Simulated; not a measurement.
Start from this file.

```
B P
1.0
     4.54830    0.00000    0.00000
     0.00000    4.54830    0.00000
     0.00000    0.00000    4.54830
B P
4 4
Cartesian
  0.0000 0.0000 0.0000
  0.0000 2.2742 2.2742
  2.2742 0.0000 2.2742
  2.2742 2.2742 0.0000
  1.1371 1.1371 1.1371
  1.1371 3.4112 3.4112
  3.4112 1.1371 3.4112
  3.4112 3.4112 1.1371
```

> Say what kind of structure these coordinates give.

The stoichiometry is BP. It is face-centred cubic, space group F-43m (No. 216). Prototype: zinc blende (sphalerite type). With Z = 4, the cell contains 4 B, 4 P. The neighbours of B are four P in a tetrahedral arrangement at 1.97 Å. The coordination shell of P holds four B in a tetrahedral arrangement at 1.97 Å. The bonds build a three-dimensional framework.

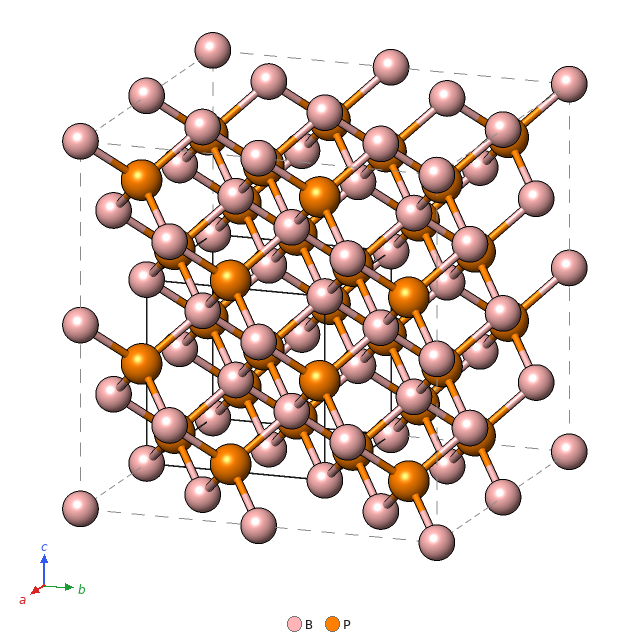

View slightly off an axis, drawn as a ball-and-stick model. A block of 2×2×2 cells is shown, with one conventional unit cell in solid outline.

Origin of the cell: a structure as deposited in the Crystallography Open Database. Earlier steps of the study, as a rule a relaxation of our own, may have changed the cell and positions, so they can lie some per cent off the listed ones. It went into a calculation with the program.

Cost: the PBE phonon run behind this needed 65 s of wall time on 2 threads of Intel Xeon Platinum 8559C (Emerald Rapids), with a peak memory of 0.9 GiB. Command: `dft run input.yaml --threads 2 --pin off --max-ram 5120MiB --backend cpu --events-out ev --progress --plain --runs-dir out`. The host was shared, so the time is rough. The program was a development build.
